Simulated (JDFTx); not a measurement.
BP: single-point calculation

The run: single-point calculation of BP (F-43m, 2 atoms in the cell). Method and program: Kohn-Sham DFT of a periodic cell, PBEsol, PseudoDojo-SR-PBEsol-0.4.1-standard, no spin polarisation (JDFTx 1.7.0 (patched build)).

The structure derives from an entry of the Crystallography Open Database.

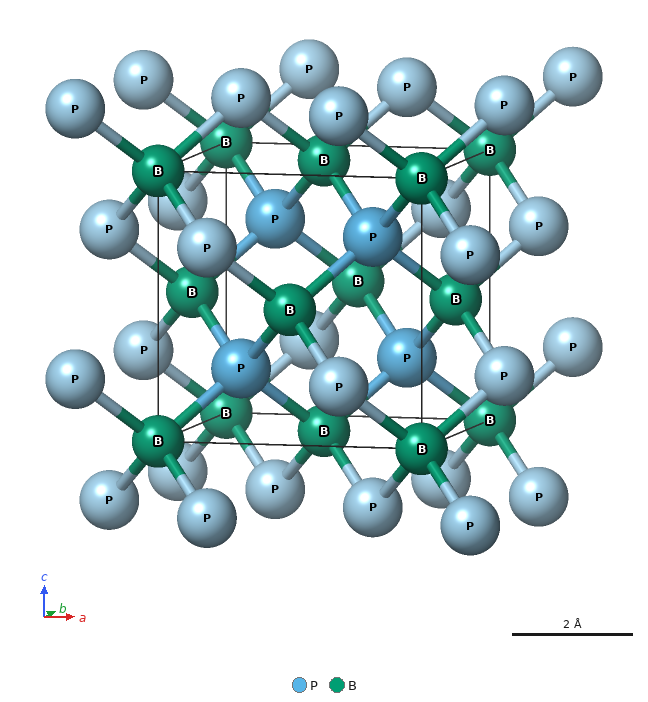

**Figure 1.** The structure (ball-and-stick view of the cell 4 times as large as that of the calculation, set on its symmetry axes, seen slightly off an axis; neighbours outside the cell are drawn fainter).

### Key numbers

- outcome: converged
- space group (tolerance 0.01 Å): F-43m (216)
- electrons treated: 8
- free energy: −258.2393 eV
- gap on the k-point mesh: 1.14 eV
- pressure: −1.91 GPa
- largest force (length of the vector): under 0.001 eV/Å
- hardware: 1 thread of Intel Xeon @ 2.50GHz (Skylake/Cascade Lake), 16 GiB of memory available, shared host
- wall time: 53 s
- peak memory: 0.08 GiB

Notes on the run: WARNING: the last solve of the electrons (or of bands or displaced states from it) ended unconverged.

### The input
```
lattice Face-Centered Cubic 8.5755771536
coords-type Lattice
ion P      0.7500000000     0.7500000000     0.7500000000 1
ion B      0.0000000000     0.0000000000     0.0000000000 1

ion-species pseudo/P.upf
ion-species pseudo/B.upf
elec-cutoff 38 304
elec-ex-corr gga-PBEsol
kpoint-folding 10 10 10
elec-smearing Fermi 0.0018374661
elec-n-bands 9
electronic-SCF nIterations 100 energyDiffThreshold 1e-09
electronic-minimize nIterations 30 energyDiffThreshold 1e-7
converge-empty-states yes
forces-output-coords Cartesian

dump-name run.$VAR
dump End Ecomponents EigStats BandEigs Kpoints Forces Stress ElecDensity
```

Command:
```bash
jdftx -c 1 -i BP.in -o BP.out
```

### Log
```
*************** JDFTx 1.7.0 (patched build) ***************

Input parsed successfully to the following command list (including defaults):
[... the input with its defaults ...]

---------- Setting up symmetries ----------

Found 48 point-group symmetries of the bravais lattice
Found 24 space-group symmetries with basis
Applied RMS atom displacement 0 bohrs to make symmetries exact.

---------- Initializing the Grid ----------
R =
[            0      4.28779      4.28779  ]
[      4.28779            0      4.28779  ]
[      4.28779      4.28779            0  ]
unit cell volume = 157.663
G =
[  -0.732684   0.732684   0.732684  ]
[   0.732684  -0.732684   0.732684  ]
[   0.732684   0.732684  -0.732684  ]
Minimum fftbox size, Smin = [  48  48  48  ]
Chosen fftbox size, S = [  48  48  48  ]

---------- Initializing tighter grid for wavefunction operations ----------
R =
[            0      4.28779      4.28779  ]
[      4.28779            0      4.28779  ]
[      4.28779      4.28779            0  ]
unit cell volume = 157.663
G =
[  -0.732684   0.732684   0.732684  ]
[   0.732684  -0.732684   0.732684  ]
[   0.732684   0.732684  -0.732684  ]
Minimum fftbox size, Smin = [  36  36  36  ]
Chosen fftbox size, S = [  36  36  36  ]

---------- Exchange Correlation functional ----------
Initalized PBEsol GGA exchange.
Initalized PBEsol GGA correlation.

---------- Setting up pseudopotentials ----------
Width of ionic core gaussian charges (only for fluid interactions / plotting) set to 0

Reading pseudopotential file 'pseudo/P.upf':
  'P' pseudopotential, 'PBESOL' functional
  Generated using ONCVPSP code by D. R. Hamann
  5 valence electrons, 2 orbitals, 6 projectors, 1001 radial grid points, with lMax = 2
    3S    l: 0   occupation:  2.0   eigenvalue: -0.511448
    3P    l: 1   occupation:  3.0   eigenvalue: -0.201377
  Core radius for overlap checks: 1.66 bohrs.

Reading pseudopotential file 'pseudo/B.upf':
  'B' pseudopotential, 'PBESOL' functional
  Generated using ONCVPSP code by D. R. Hamann
  3 valence electrons, 2 orbitals, 4 projectors, 1001 radial grid points, with lMax = 1
    2S    l: 0   occupation:  2.0   eigenvalue: -0.344017
    2P    l: 1   occupation:  1.0   eigenvalue: -0.130657
  Core radius for overlap checks: 1.18 bohrs.

Initialized 2 species with 2 total atoms.

Folded 1 k-points by 10x10x10 to 1000 k-points.

---------- Setting up k-points, bands, fillings ----------
Adding inversion symmetry to k-mesh for non-inversion-symmetric unit cell.
Reduced to 47 k-points under symmetry.
Computing the number of bands and number of electrons
Calculating initial fillings.
nElectrons:   8.000000   nBands: 9   nStates: 47

----- Setting up reduced wavefunction bases (one per k-point) -----
average nbasis = 1764.131 , ideal nbasis = 1764.004

---------- Setting up ewald sum ----------
Optimum gaussian width for ewald sums = 1.947439 bohr.
Real space sum over 1331 unit cells with max indices [  5  5  5  ]
Reciprocal space sum over 2197 terms with max indices [  6  6  6  ]

---------- Allocating electronic variables ----------
Initializing wave functions:  linear combination of atomic orbitals
Note: number of bands (9) exceeds available atomic orbitals (8)
P pseudo-atom occupations:   s ( 2 )  p ( 3 )
B pseudo-atom occupations:   s ( 2 )  p ( 1 )
	FillingsUpdate:  mu: +0.398194639  nElectrons: 8.000000
LCAOMinimize: Iter:   0  F: -9.4101854053749108  |grad|_K:  4.090e-03  alpha:  1.000e+00
	FillingsUpdate:  mu: +0.395116260  nElectrons: 8.000000
LCAOMinimize: Iter:   1  F: -9.4242885624094477  |grad|_K:  1.775e-04  alpha:  4.593e-01  linmin:  4.572e-01  cgtest: -5.979e-01
	FillingsUpdate:  mu: +0.394829482  nElectrons: 8.000000
[... 6 lines of inner loops ...]
LCAOMinimize: Iter:   4  F: -9.4243328436183038  |grad|_K:  2.705e-08  alpha:  9.420e-01  linmin: -7.632e-04  cgtest:  1.878e-03
	FillingsUpdate:  mu: +0.394990228  nElectrons: 8.000000
LCAOMinimize: Iter:   5  F: -9.4243328436190996  |grad|_K:  9.219e-09  alpha:  5.746e-01  linmin: -4.121e-03  cgtest:  1.002e-02
LCAOMinimize: Converged (|Delta F|<1.000000e-06 for 2 iters).

-------- Electronic minimization -----------
Will mix electronic density at each iteration.
	FillingsUpdate:  mu: +0.394990228  nElectrons: 8.000000
	FillingsUpdate:  mu: +0.350030343  nElectrons: 8.000000
SCF: Cycle:  0   F: -9.487841477006253   dF: -6.351e-02   |Residual|: 6.339e-02   |deigs|: 1.614e-01
	FillingsUpdate:  mu: +0.353238525  nElectrons: 8.000000
SCF: Cycle:  1   F: -9.489777122726153   dF: -1.936e-03   |Residual|: 3.489e-02   |deigs|: 1.135e-02
	FillingsUpdate:  mu: +0.358076491  nElectrons: 8.000000
SCF: Cycle:  2   F: -9.490108887193463   dF: -3.318e-04   |Residual|: 3.226e-03   |deigs|: 5.598e-03
	FillingsUpdate:  mu: +0.358299094  nElectrons: 8.000000
SCF: Cycle:  3   F: -9.490115908789866   dF: -7.022e-06   |Residual|: 1.649e-03   |deigs|: 1.248e-03
	FillingsUpdate:  mu: +0.358523922  nElectrons: 8.000000
SCF: Cycle:  4   F: -9.490117039961813   dF: -1.131e-06   |Residual|: 3.958e-04   |deigs|: 4.843e-04
	FillingsUpdate:  mu: +0.358528513  nElectrons: 8.000000
SCF: Cycle:  5   F: -9.490117459165555   dF: -4.192e-07   |Residual|: 1.309e-04   |deigs|: 3.429e-04
	FillingsUpdate:  mu: +0.358518919  nElectrons: 8.000000
SCF: Cycle:  6   F: -9.490117568708298   dF: -1.095e-07   |Residual|: 3.749e-05   |deigs|: 2.881e-04
	FillingsUpdate:  mu: +0.358524379  nElectrons: 8.000000
SCF: Cycle:  7   F: -9.490117618595933   dF: -4.989e-08   |Residual|: 2.375e-05   |deigs|: 2.727e-04
	FillingsUpdate:  mu: +0.358526511  nElectrons: 8.000000
SCF: Cycle:  8   F: -9.490117630536897   dF: -1.194e-08   |Residual|: 7.141e-06   |deigs|: 2.071e-04
	FillingsUpdate:  mu: +0.358525932  nElectrons: 8.000000
SCF: Cycle:  9   F: -9.490117636787435   dF: -6.251e-09   |Residual|: 2.756e-06   |deigs|: 2.204e-04
	FillingsUpdate:  mu: +0.358525684  nElectrons: 8.000000
SCF: Cycle: 10   F: -9.490117638353066   dF: -1.566e-09   |Residual|: 1.448e-06   |deigs|: 1.260e-04
	FillingsUpdate:  mu: +0.358525270  nElectrons: 8.000000
SCF: Cycle: 11   F: -9.490117639253562   dF: -9.005e-10   |Residual|: 9.588e-07   |deigs|: 2.043e-04
	FillingsUpdate:  mu: +0.358525415  nElectrons: 8.000000
SCF: Cycle: 12   F: -9.490117639459424   dF: -2.059e-10   |Residual|: 5.966e-07   |deigs|: 1.140e-04
SCF: Converged (|Delta E|<1.000000e-09 for 2 iters).

Setting wave functions to eigenvectors of Hamiltonian
Converging empty states (this may take a while):
EmptyStates: None of the convergence criteria satisfied.
|deigs|: 1.243e-03

# Stress tensor in Cartesian coordinates [Eh/a0^3]:
[  6.49612e-05            0            0  ]
[            0  6.49612e-05            0  ]
[            0            0  6.49612e-05  ]

# Ionic positions in lattice coordinates:
ion P   0.750000000000000   0.750000000000000   0.750000000000000 1
ion B   0.000000000000000   0.000000000000000   0.000000000000000 1

# Forces in Cartesian coordinates:
force P  -0.000000000000000   0.000000000000000   0.000000000000000 1
force B   0.000000000000000  -0.000000000000000   0.000000000000000 1

# Energy components:
   Eewald =      -10.4916197707563548
       EH =        0.6183403143151633
     Eloc =       -2.4246680656296453
      Enl =        1.0828837905889206
      Exc =       -3.3012641743043627
 Exc_core =        0.4000206053792629
       KE =        4.6261896656867867
-------------------------------------
     Etot =       -9.4901176347202281
       TS =        0.0000000047391959
-------------------------------------
        F =       -9.4901176394594238

IonicMinimize: Iter:   0  F: -9.490117639459424  |grad|_K:  8.508e-36
IonicMinimize: Converged (|grad|_K<1.000000e-04).

#--- Lowdin population analysis ---
# oxidation-state P +0.712
# oxidation-state B -0.657

Dumping 'run.eigStats' ...
	eMin: -0.231152 at state 0 ( [ +0.000000 +0.000000 +0.000000 ] spin 0 )
	HOMO: +0.338299 at state 0 ( [ +0.000000 +0.000000 +0.000000 ] spin 0 )
	mu  : +0.358525
	LUMO: +0.380106 at state 27 ( [ +0.000000 +0.400000 +0.400000 ] spin 0 )
	eMax: +0.894254 at state 30 ( [ +0.000000 +0.500000 +0.500000 ] spin 0 )
	HOMO-LUMO gap: +0.041807
	Optical gap  : +0.123478 at state 0 ( [ +0.000000 +0.000000 +0.000000 ] spin 0 )
WARNING: the last solve of the electrons (or of bands or displaced states from it) ended unconverged.
Done!
```

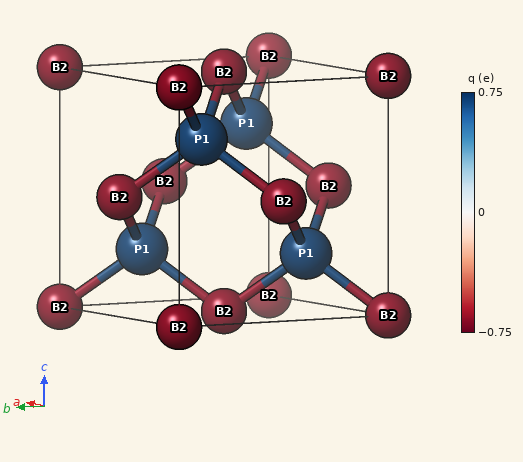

**Figure 2.** Löwdin charges, as the colour of each atom (ball-and-stick view of the cell 4 times as large as that of the calculation, set on its symmetry axes, seen at an oblique angle; atoms are numbered from 1 in the order of the input). By element: P +0.71 and B −0.66 e.
